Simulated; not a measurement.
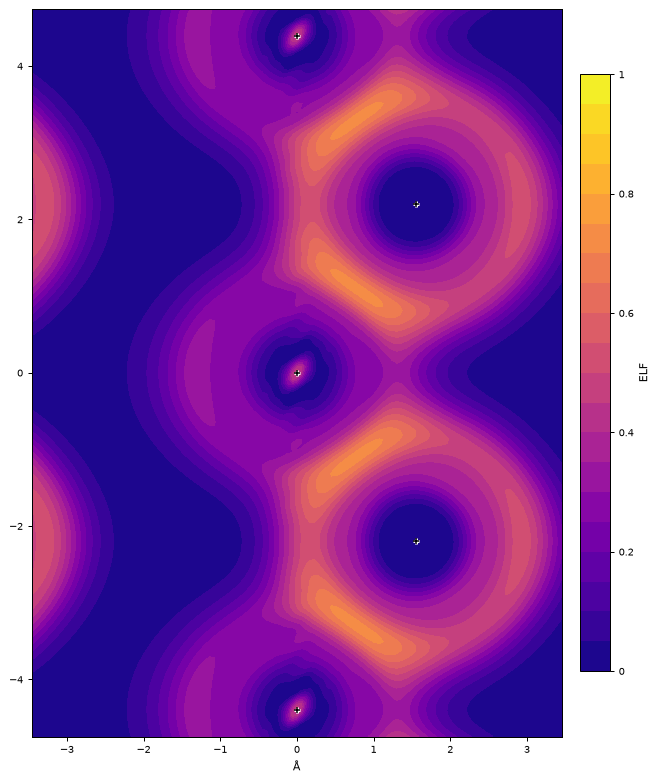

The electron localisation function on a plane through atoms (crosses mark nuclei in the plane).

Computed with DFT PBE, scalar-relativistic, plane waves, PAW.

Candidates:
A. Ti₂AlC, a = 3.07 Å, b = 3.07 Å, c = 13.74 Å, α = 90.00°, β = 90.00°, γ = 120.00°. Space group P6₃/mmc; a structure from a database of computed crystals, not necessarily the ambient phase; computed without spin polarisation.
B. GaSb, a = 6.22 Å, b = 6.22 Å, c = 6.22 Å, α = 90.00°, β = 90.00°, γ = 90.00°. Space group F-43m.
C. Ga₂O₃, a = 12.10 Å, b = 3.03 Å, c = 5.79 Å, α = 90.00°, β = 103.72°, γ = 90.00°. Space group C2/m; changed on purpose from its base cell (volume × 0.94, shape and atoms relaxed); computed pressure about 11 GPa in this cell.

Which candidate gave the map?

Answer. Candidate B: GaSb on the (110) plane of the conventional cell, which holds Ga and Sb. Ga–Sb (2.69 Å): the ELF peaks at about 0.70 between the atoms.

Timing: 3 timed runs behind this (inputs of 2 to 10 atoms) took 22 to 53 s of wall time each, on 1 to 4 threads of Intel Xeon 6975P-C (Granite Rapids). The hosts were shared, and the program was a development build.
